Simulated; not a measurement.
H7NF4

The calculation's input:

```
crystal:
  lattice:
    - [3.8003387083, 2.1941265762, 3.9611995283]
    - [-3.8003387083, 2.1941265762, 3.9611995283]
    - [0.0, -4.3882531525, 3.9611995283]
  atoms:
    - { symbol: H, position: [0.58381301, 0.58381301, 0.58381301] }
    - { symbol: H, position: [0.08381301, 0.08381301, 0.08381301] }
    - { symbol: H, position: [0.48309759, 0.59137251, 0.33613714] }
    - { symbol: H, position: [0.33613714, 0.48309759, 0.59137251] }
    - { symbol: H, position: [0.59137251, 0.33613714, 0.48309759] }
    - { symbol: H, position: [0.98309759, 0.83613714, 0.09137251] }
    - { symbol: H, position: [0.09137251, 0.98309759, 0.83613714] }
    - { symbol: H, position: [0.83613714, 0.09137251, 0.98309759] }
    - { symbol: H, position: [0.7562035, 0.9352602, 0.565223] }
    - { symbol: H, position: [0.565223, 0.7562035, 0.9352602] }
    - { symbol: H, position: [0.065223, 0.4352602, 0.2562035] }
    - { symbol: H, position: [0.4352602, 0.2562035, 0.065223] }
    - { symbol: H, position: [0.2562035, 0.065223, 0.4352602] }
    - { symbol: H, position: [0.9352602, 0.565223, 0.7562035] }
    - { symbol: "N", position: [0.49769062, 0.49769062, 0.49769062] }
    - { symbol: "N", position: [0.99769062, 0.99769062, 0.99769062] }
    - { symbol: F, position: [0.76945712, 0.06918589, 0.441342] }
    - { symbol: F, position: [0.441342, 0.76945712, 0.06918589] }
    - { symbol: F, position: [0.06918589, 0.441342, 0.76945712] }
    - { symbol: F, position: [0.26945712, 0.941342, 0.56918589] }
    - { symbol: F, position: [0.56918589, 0.26945712, 0.941342] }
    - { symbol: F, position: [0.941342, 0.56918589, 0.26945712] }
    - { symbol: F, position: [0.74171841, 0.74171841, 0.74171841] }
    - { symbol: F, position: [0.24171841, 0.24171841, 0.24171841] }
kpoints:
  mp_grid: { grid: [4, 4, 4] }
scf:
  occupations: { method: fermi_dirac, width: 0.02 }
hamiltonian:
  xc: pbe
  pseudopotentials: { kind: paw }
output:
  forces: true
  stress: true
  populations: true
  efg:
    quadrupole_moments_barn: { H: 0.00285783, "N": 0.02044 }
    contact_densities: true
  write_density: true
  write_potential: true
  elf: true
  volumetric_format: npy
basis:
  ecutwfc: 350
```

Run with:

```sh
dft run input.yaml --threads 1 --pin off --max-ram 2560MiB --backend cpu --events-out ev --progress --plain --runs-dir out
```

Space group R3c; a structure from a database of computed crystals, not necessarily the ambient phase; not relaxed (largest force 0.3 eV/Å); computed pressure about 3 GPa in this cell; the program warned that the cutoff is below the recommended one.

Method: DFT, PBE, plane-wave PAW, default files, scalar-relativistic.

> Predict the valence pseudo-density and electron localisation function between the atoms.

N–H (1.02 Å): ρ at the midpoint is about 3 e/Å³; the ELF climbs to about 1 towards the hydrogen, as it does in any bond to H; an ordinary covalent bond to hydrogen.

> Metal or insulator at this level of theory?

It is gapped, with a Kohn–Sham gap of 7.5 eV on the k-point mesh (the band edges may lie off the mesh, which would make the gap smaller).

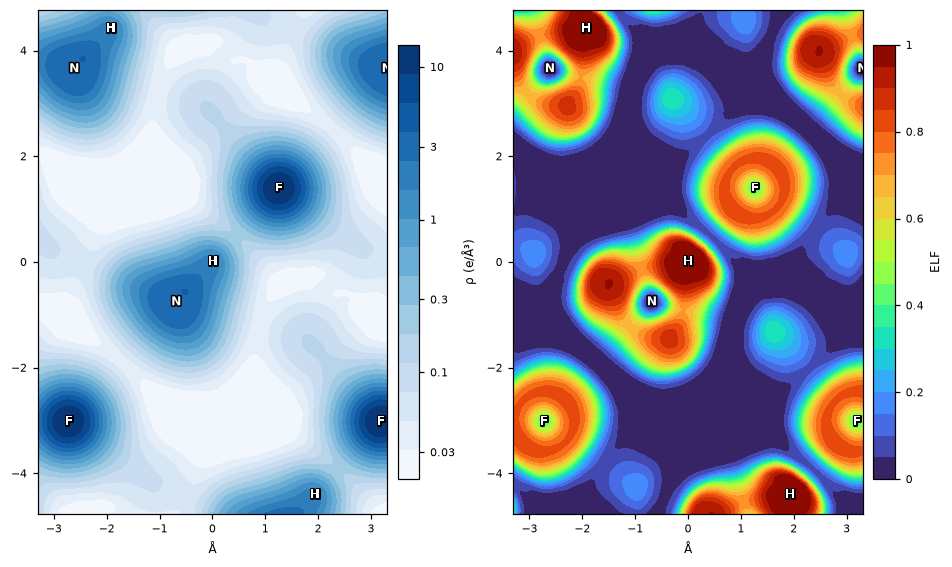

Computed valence pseudo-density and electron localisation function on the (011̄) plane of the calculation cell, in this order. Atoms just off the plane (H, 0.4 Å away) can leave unmarked features too.

Core electrons are frozen (PAW), and the valence fields are smoothed inside the atomic spheres.

Timing: the run behind this (24 atoms in its input) took 5.9 s of wall time on one thread of AMD EPYC 9R45 (Zen 5). The host was shared, so the time is rough. The program was a development build.
